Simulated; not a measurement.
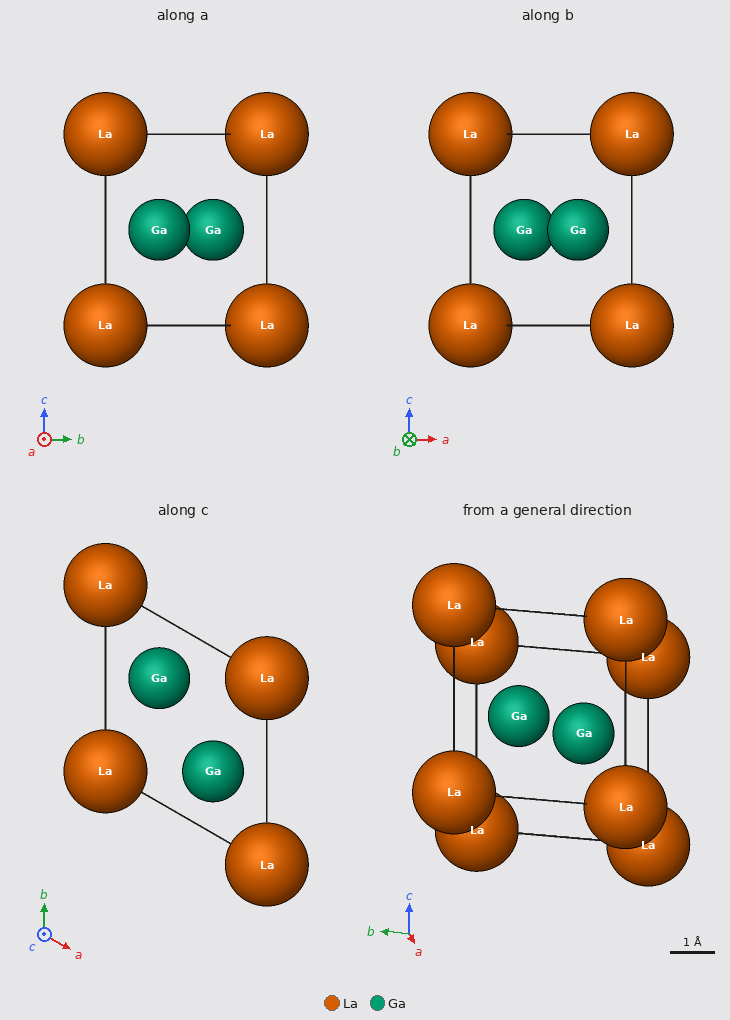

We look at a spheres-only model of the crystal along the a axis, along the b axis, along the c axis and from a general direction. The conventional unit cell is outlined; an atom on or near a face, edge or corner is repeated at each equivalent position.

Cell constants: a = 4.309 Å, b = 4.309 Å, c = 4.425 Å, α = 90.00°, β = 90.00°, γ = 120.00°.

Find the formula by counting the atoms in the cell.

LaGa$_{2}$. The cell holds 1 La, 2 Ga, counting shared atoms by their share.

Space group?

P6/mmm (No. 191), with La on 1a and Ga on 2d.

Give the prototype.

AlB₂ type.

The initial geometry was a measured structure from the Crystallography Open Database. Earlier steps of the study may have refined or changed the cell and positions. It was run through an electronic-structure code as a DFT input.

Run time: the run behind this (3 atoms in its input) took 16 s of wall time on one thread (processor not recorded). The program was a development build.
